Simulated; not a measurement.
System: In₂Bi, space group P6_3/mmc (No. 194).

Structure:
```yaml
crystal:
  lattice:
    - [5.43430, 0.00000, 0.00000]
    - [-2.71715, 4.70624, 0.00000]
    - [0.00000, 0.00000, 6.55485]
  atoms:
    - { symbol: In, position: [0.00000, 0.00000, 0.00000] }
    - { symbol: In, position: [0.00000, 0.00000, 0.50000] }
    - { symbol: In, position: [0.33333, 0.66667, 0.75000] }
    - { symbol: In, position: [0.66667, 0.33333, 0.25000] }
    - { symbol: Bi, position: [0.33333, 0.66667, 0.25000] }
    - { symbol: Bi, position: [0.66667, 0.33333, 0.75000] }
```

Calculation: energy, stress and cell of a relaxed crystal along a series of strains, atoms and what the cell freedom names relaxed within the symmetry; plane waves with PAW datasets, Γ-centred k mesh; energies extrapolated to zero smearing. Level: PBEsol, no spin polarisation.

- wave cutoff: 420 eV
- k mesh: 12×12×6
- occupations: Gaussian
- smearing width: 0.1 eV
- strain kind: biaxial in the ab plane
- cell freedom: length and tilt of c free

Describe the result: the energy change and volume change against strain. The strain takes the values −4.5, −3.0, −1.5, 0.0, 1.5, 3.0, 4.5 %.

The energy rises on both sides of the starting structure, which is therefore the lowest of these points. The energy change is 37.13 meV/atom at strain −4.5 % and 22.96 meV/atom at 4.5 %; the lowest computed point is at strain 0.0 % (0.00 meV/atom). The volume change rises from −4.94 % at strain −4.5 % to 4.67 % at 4.5 %. The solid is metallic at every point.

```tsv
strain (%)	energy change (meV/atom)	volume change (%)
-4.5	37.13	-4.94
-3.0	16.02	-3.82
-1.5	3.55	-2.10
0.0	0.00	0.00
1.5	3.63	1.33
3.0	11.16	2.76
4.5	22.96	4.67
```

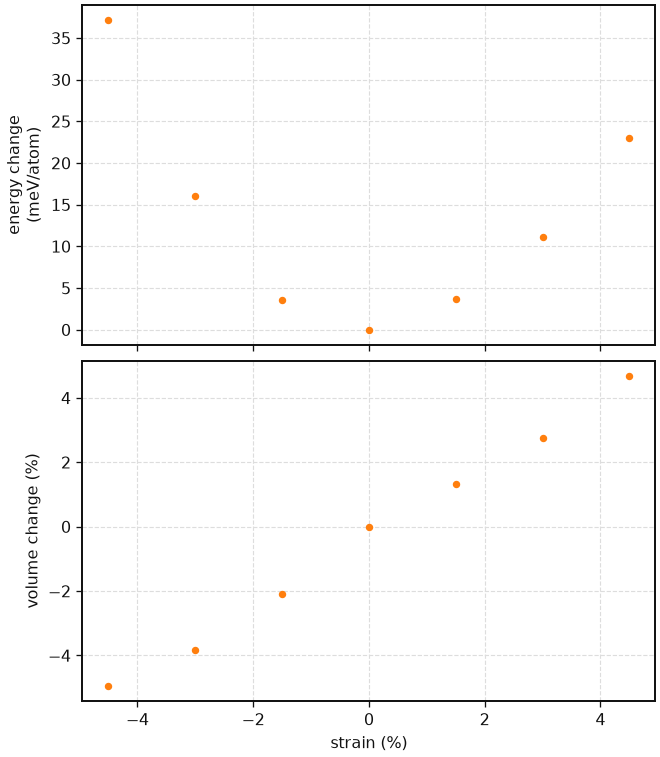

Limits of the calculation: given cell holds a small stress on this mesh.

Wall time of the runs with 6 atoms in the input: PBEsol single point, 21 s on one thread of Intel Xeon Platinum 8488C (Sapphire Rapids); PBEsol cell relaxation (6 runs), 67 s to 2.4 min each on one thread of Arm Neoverse V2. Launch command: `dft run input.yaml --threads 1 --pin off --max-ram 2560MiB --backend cpu --events-out ev --progress --plain --runs-dir out`. This isn't a like-for-like benchmark. The hosts were shared with other jobs. The program was a development build.
